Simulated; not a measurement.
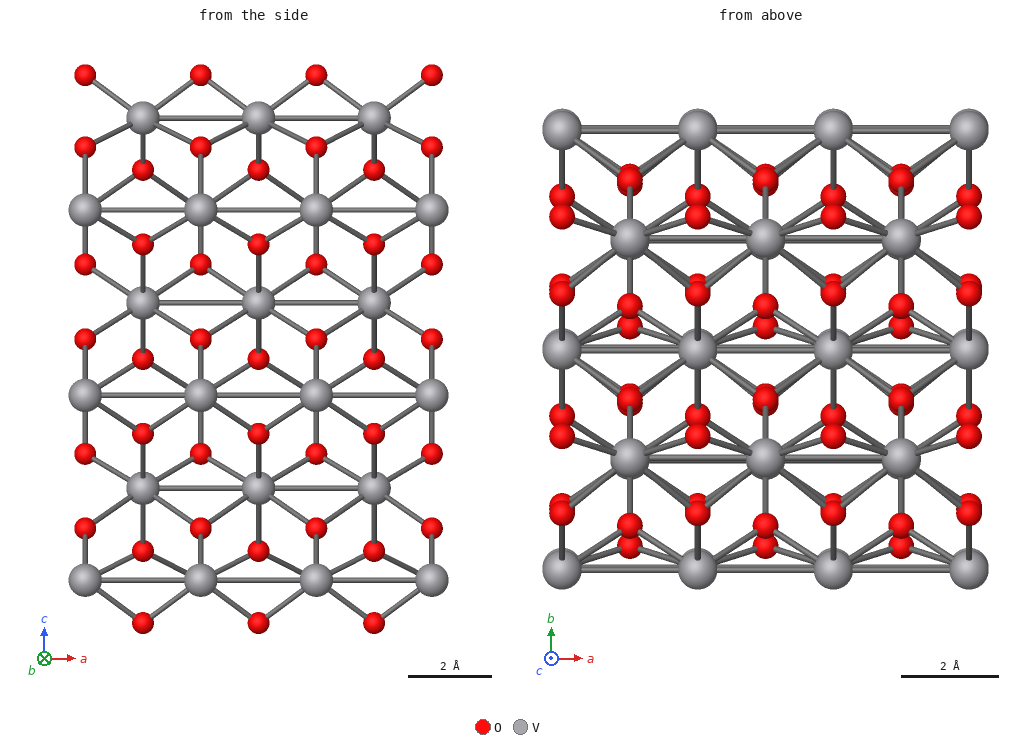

A ball-and-stick picture of a periodic slab, seen from the side and from above. The surface normal points up in side views; the vacuum is left out. 3×2 cells are drawn in the plane, with atoms at the edges repeated.

The cell holds 6 V, 12 O. The slab was cut from bulk VO2 (P4_2/mnm).

With which atoms do the two faces end?

The top face ends in O, the bottom face in O. The two faces are alike.

What is its extent along the surface normal?

About 13 Å from the lowest to the highest atom.

What facet is shown?

(1 0 0).

Setup: DFT PBEsol, scalar-relativistic, plane waves, PAW; a kinetic-energy cutoff of 420 eV, Brillouin-zone sampling on a 12×8×1 mesh, Gaussian smearing of 0.1 eV, collinear spins.

Estimate the work function for the two faces.

5.72 eV on both faces.

Origin of the cell: a structure based on an entry of the Crystallography Open Database, from which, or from its relaxed cell, a slab was cut. The atoms were relaxed in a fixed cell with the program, DFT PBEsol, scalar-relativistic, plane waves, PAW.

Time and hardware: the PBEsol relaxation behind this (18 atoms in its input) took 18 min of wall time on 2 threads of Intel Xeon Platinum 8259CL (Skylake/Cascade Lake), with a peak memory of 2 GiB. The host was shared, so the time is rough. The program was a development build.
